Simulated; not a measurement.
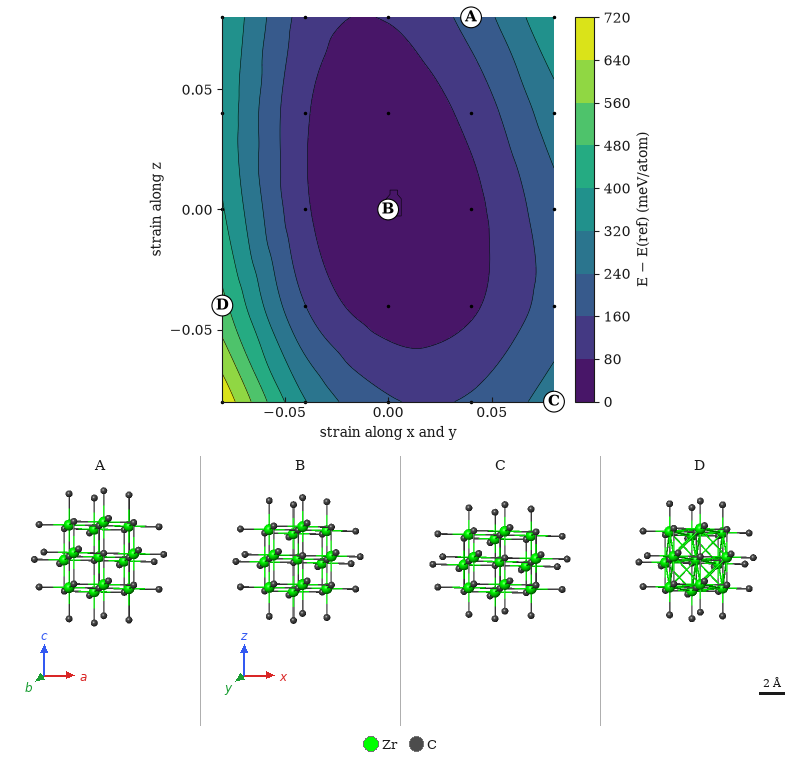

A scan of a crystal of ZrC (Fm-3m): the cell is strained equally along x and y and separately along z, with the atoms kept at their fractional coordinates. x, y and z are the Cartesian axes of the input. The map is interpolated between the computed points (dots). The lettered frames are marked on it. A ball-and-stick model of the conventional cell (4 times the calculation's cell), seen along the b axis, with a slight tilt. Lengths and directions refer to the drawn axes.

Level of theory: DFT PBE, scalar-relativistic, plane waves, PAW. (plane-wave cutoff 420 eV; k-point mesh 18 × 18 × 18; occupations gaussian; smearing width 0.15 eV; no spin polarisation). Energies (free energies at the smearing named) are counted from the cell as listed in its source, which wasn't relaxed.

**What does the map show?**

In pairs of (strain along x and y; strain along z): the lowest computed point lies at (0.000, 0.000) (0 meV/atom), the highest at (−0.080, −0.080) (701 meV/atom). The valley is tilted: raising the in-plane strain is made harder by raising the strain along z. Over the ranges scanned the energy rises more along the first axis, the in-plane strain. The pressure runs from −31.5 GPa at (0.080, 0.080) to 94.4 GPa at (−0.080, −0.080). The frames lie at A (0.040, 0.080): 190 meV/atom, B (0.000, 0.000): 0 meV/atom, C (0.080, −0.080): 275 meV/atom, D (−0.080, −0.040): 504 meV/atom.

Time and hardware: 24 of the runs behind this (PBE single point; inputs of 2 atoms) took 2.6 to 9.2 s of wall time each (median 6.7 s), on one thread of Arm Neoverse V2. Launch command: `dft run input.yaml --threads 1 --pin off --max-ram 2560MiB --backend cpu --events-out ev --progress --plain --runs-dir out`. The hosts were shared with other jobs. The program was a development build.
